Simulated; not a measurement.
System: VO₂, space group Pnma (No. 62).

Starting cell:
```
CELL_PARAMETERS angstrom
9.40768 0.00000 0.00000
0.00000 2.84948 0.00000
0.00000 0.00000 4.88166
ATOMIC_POSITIONS crystal
V 0.13868 0.25000 0.08115
V 0.86132 0.75000 0.91885
V 0.36132 0.75000 0.58115
V 0.63868 0.25000 0.41885
O 0.76961 0.25000 0.13679
O 0.23039 0.75000 0.86321
O 0.73039 0.75000 0.63679
O 0.26961 0.25000 0.36321
O 0.97366 0.25000 0.79231
O 0.02634 0.75000 0.20769
O 0.52634 0.75000 0.29231
O 0.47366 0.25000 0.70769
```

How it was computed, with an electronic-structure code: homogeneous strain of a crystal along one Voigt pattern with engineering shear, fractional coordinates fixed, by plane-wave density functional theory with PAW datasets, free energies less that of the undisturbed cell; scalar-relativistic. Level: PBE, collinear spin.

| setting | value |
| --- | --- |
| wave cutoff | 420 eV |
| k mesh | 4×14×8 |
| occupations | Gaussian |
| smearing width | 0.15 eV |
| k shift | (0, 0, 0) (mesh steps) |
| start | relaxed |
| strain pattern | (0, 0, 1, 0, 0, 0) (xx yy zz yz xz xy with engineering shear) |

Describe the result: the energy change and tensile stress summed over the strain pattern against strain. The strain takes the values −0.060, −0.030, 0.000, 0.015, 0.045, 0.060.

The energy rises on both sides of the starting structure, which is therefore the lowest of these points. The energy change is 36.82 meV/atom at strain −0.060 and 31.54 meV/atom at 0.060; the lowest computed point is at strain 0.000 (0.00 meV/atom), and no other minimum shows among the points. The tensile stress summed over the strain pattern rises from −18.7 GPa at strain −0.060 to 14.9 GPa at 0.060, and changes sign near 0.000.

```csv
strain,energy change (meV/atom),tensile stress summed over the strain pattern (GPa)
-0.060,36.82,-18.7
-0.030,8.90,-8.8
0.000,0.00,0.0
0.015,2.08,4.0
0.045,18.06,11.5
0.060,31.54,14.9
```

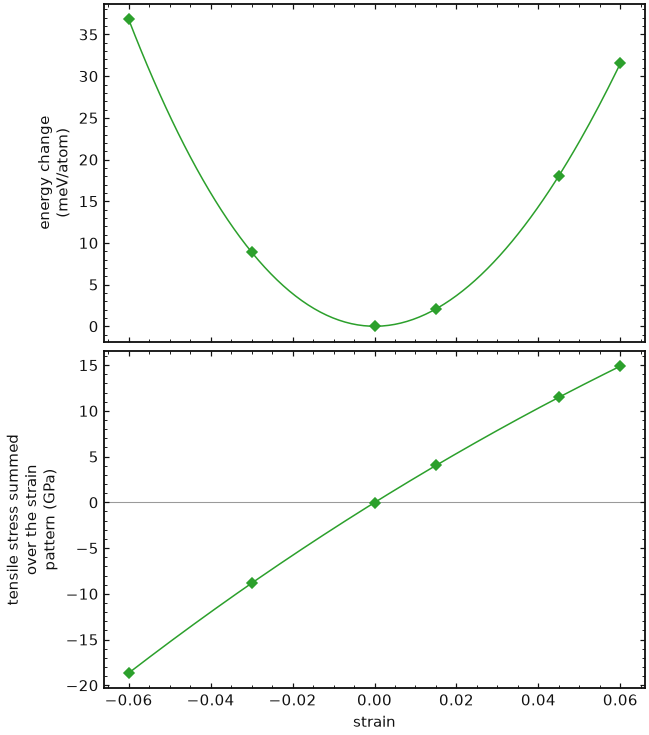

Keep in mind: state may not be the lowest.

Run times: 6 of the runs behind this (PBE single point; inputs of 12 atoms) needed 95 s to 2 min of wall time each (median 1.7 min), on 4 threads of Intel Xeon at 2.5 GHz (Skylake/Cascade Lake). Launch command: `dft run input.yaml --threads 4 --pin off --max-ram 9216MiB --backend cpu --events-out ev --progress --plain --runs-dir out`. The hosts were shared, so the times are rough. The program was a development build.
